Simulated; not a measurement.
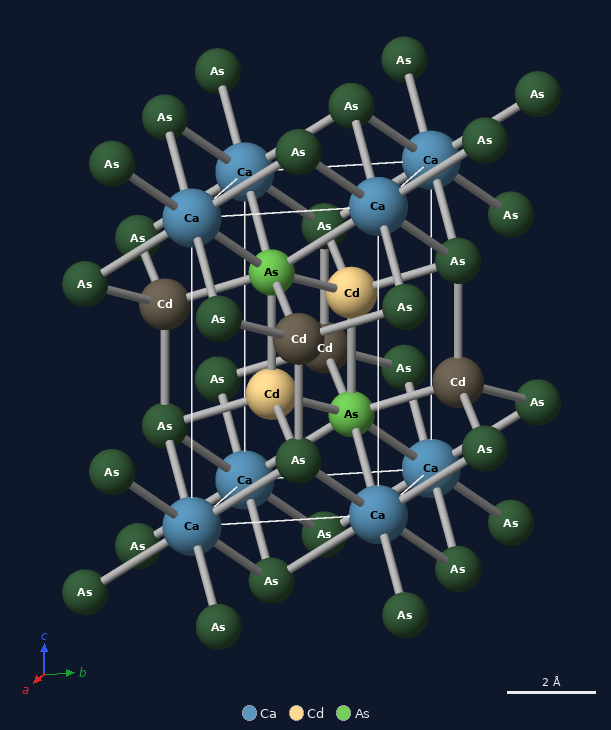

Drawn in the ball-and-stick manner and seen slightly off an axis. The wireframe shows the conventional unit cell. Bonds that leave the box are completed with the atoms at their other ends, in fainter colours.

CaCd₂As₂, CaAl₂Si₂ type, space group P-3m1 (No. 164), a = 4.409 Å, b = 4.409 Å, c = 7.302 Å, α = 90.00°, β = 90.00°, γ = 120.00°. Starting structure: a structure based on an entry of the Crystallography Open Database. The cell was then strained or its atoms displaced on purpose. It went into a calculation with the program.

This one geometry was computed with an electronic-structure code (DFT, plane waves, PAW) at three levels of theory: PBE, HSE06 and r2SCAN. It was relaxed with r2SCAN and then strained.

How does the band gap change with the level of theory?

PBE: a gap of 0.21 eV, direct; r2SCAN: a gap of 0.70 eV, direct; HSE06: a gap of 0.89 eV, direct.

Collect the results in a table.

| level | cutoff (eV) | k-mesh of the run's cell | gap (eV) | pressure (GPa) |
| --- | --- | --- | --- | --- |
| PBE | 420 | 6×6×4 | 0.21 | 0.6 |
| HSE06 | 420 | 6×6×2 | 0.89 | -0.4 |
| r2SCAN | 500 | 6×6×4 | 0.70 | -0.7 |

Gaps are taken on the k-mesh, the band path or extra points of each run.

Wall time of the runs with 5 atoms in the input: PBE single point, 4 s; r2SCAN single point, 6.6 s; HSE06 single point, 92 s. They ran on 4 threads of Arm Neoverse V1. This isn't a like-for-like benchmark. The hosts were shared, so the times are rough. The program was a development build.
